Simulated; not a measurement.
System: Na₂Se, space group Fm-3m (No. 225).

Structure:
```
CELL_PARAMETERS angstrom
0.00000 3.39099 3.39099
3.39099 0.00000 3.39099
3.39099 3.39099 0.00000
ATOMIC_POSITIONS crystal
Na 0.25000 0.25000 0.25000
Na 0.75000 0.75000 0.75000
Se 0.00000 0.00000 0.00000
```

Method: Born effective charges by linear response at the zone centre, in units of the proton charge, Cartesian axes of the given cell; DFT, PBE, plane waves, PAW. Level: PBE, no spin polarisation.

periodic directions 3; potentials PAW; wave cutoff 420 eV; k mesh 6×6×6.

What does the calculation give for the mean Born effective charge of each atom? The cases: Na 1; Na 2; Se.

The largest in size is that of Se, −1.94 e, and the charges add up to 0.00 e. The charges are isotropic.

```json
{"atom": "Na 1", "mean Born effective charge (e)": "0.972"}
{"atom": "Na 2", "mean Born effective charge (e)": "0.972"}
{"atom": "Se", "mean Born effective charge (e)": "-1.944"}
```

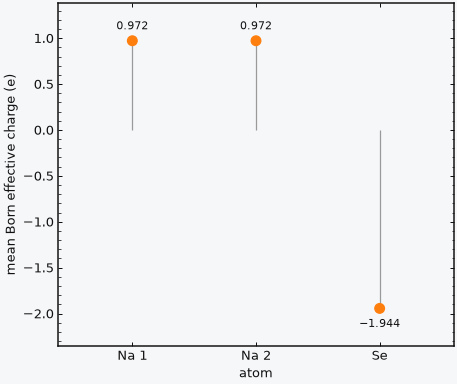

Cost: the run behind this (3 atoms in its input) took 50 s of wall time on 2 threads (processor not recorded). Launch command: `dft run input.yaml --threads 2 --pin off --max-ram 2211MiB --backend cpu --events-out ev --progress --plain --runs-dir out`. The program was a development build.
